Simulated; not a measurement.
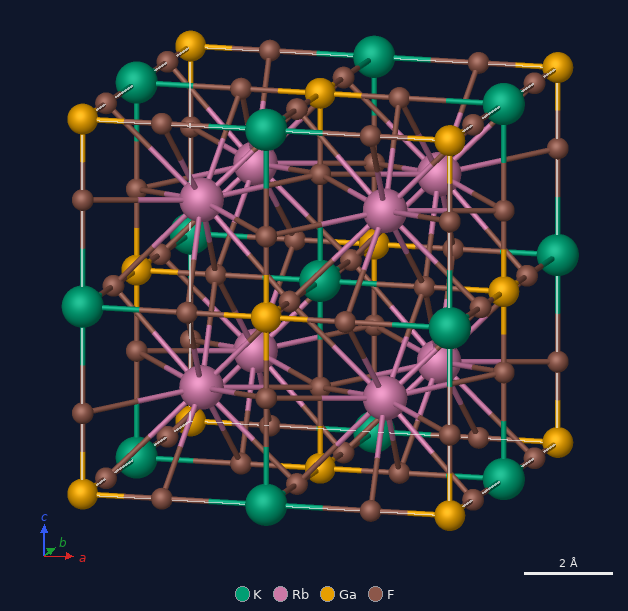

We look at a ball-and-stick model of the crystal slightly off an axis. Atoms at the boundary of the conventional unit cell (the box) are drawn once for each face, edge or corner they touch. Cell: a = 8.79 Å, b = 8.79 Å, c = 8.79 Å, α = 90.00°, β = 90.00°, γ = 90.00°.

Source of the structure: a structure listed in the Materials Project. Earlier steps of the study may have refined or changed the cell and positions. The program was used for an electronic-structure calculation on it.

Q: State composition, symmetry and coordination.

A: Its composition is KRb$_{2}$GaF$_{6}$. The symmetry is that of Fm-3m (No. 225), on a face-centred cubic lattice. The structure is of the kind named double perovskite (elpasolite, K₂NaAlF₆ type). The cell comprises 4 formula units: 4 K, 8 Rb, 4 Ga, 24 F. Around each K lie six F in an octahedral arrangement at about 2.5 Å. Each Rb atom is coordinated by twelve F at about 3.1 Å. The coordination shell of Ga holds six F in an octahedral arrangement at about 1.9 Å. The F atoms are each bonded to four Rb, one K and one Ga in a distorted octahedral arrangement (about 3.1 Å to Rb, 2.5 Å to K, 1.9 Å to Ga). With all bonds counted the structure is a three-dimensional framework. Leaving out the bonds to K and Rb, what remains is separate GaF6 groups.

The calculation used an electronic-structure code, DFT r2SCAN, scalar-relativistic, plane waves, PAW, with a kinetic-energy cutoff of 500 eV, k-points about 0.21 Å⁻¹ apart, Gaussian smearing of 0.02 eV, no spin polarisation.

Q: What is the band gap, if any?

A: An insulator at this level, with a gap of 7.11 eV, direct.

Q: Give the Bader charge of each element.

A: K +0.88 e; Rb +0.92 e; Ga +2.19 e; F -0.82 e.

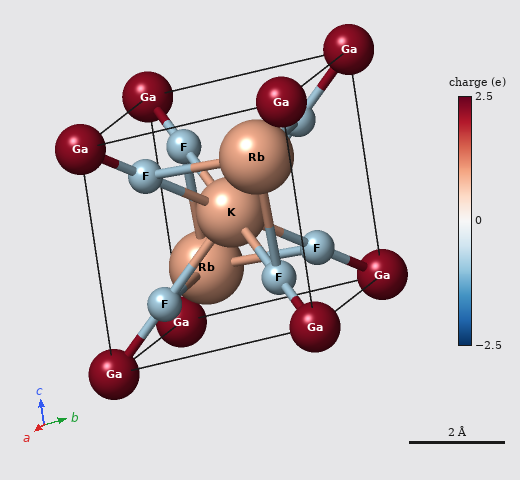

The atoms coloured by those charges. The run's cell of 10 atoms is drawn, so axes and origin can differ from the first picture.

Q: Are forces and stress small enough to call this relaxed?

A: Yes. All forces vanish to within 0.01 eV/Å. The pressure is 0.0 GPa, close to zero.

Timing: the r2SCAN single point behind this (10 atoms in its input) needed 3.2 min of wall time on 2 threads of AMD EPYC (Zen 3), with a peak memory of 1.2 GiB. The command was `dft run input.yaml --threads 2 --pin off --max-ram 5120MiB --backend cpu --events-out ev --progress --plain --runs-dir out`. The host was shared, so the time is rough. The program was a development build.
